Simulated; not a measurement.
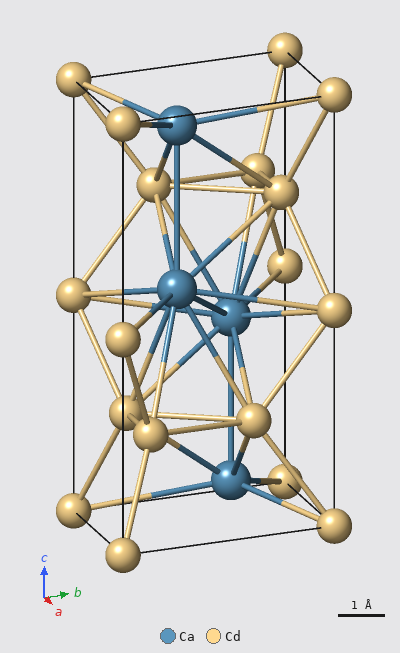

Figure: ball-and-stick view slightly off an axis. Lines trace the edges of the conventional unit cell. Cell: a = 6.093 Å, b = 6.093 Å, c = 9.612 Å, α = 90.00°, β = 90.00°, γ = 120.00°.

Notes on the structure:

The solid is CaCd2. The structure has P6_3/mmc (No. 194) symmetry and a primitive hexagonal lattice. Content of the cell: 4 Ca, 8 Cd (Z = 4). Ca is linked to twelve Cd and four Ca (about 3.4 to 3.6 Å to Cd, 3.6 to 3.7 Å to Ca). Around each Cd lie six Ca and six Cd (about 3.4 to 3.6 Å to Ca, 3.0 to 3.1 Å to Cd). The bonds build a three-dimensional framework.

Origin of the cell: a structure listed in the Materials Project. This is the structure after a relaxation with DFT PBE, scalar-relativistic, plane waves, PAW.

Time and hardware: the PBE cell relaxation behind this (12 atoms in its input) needed 3.4 min of wall time on one thread of Arm Neoverse V1, with a peak memory of 0.87 GiB. The host was shared, so the time is rough. The program was a development build.
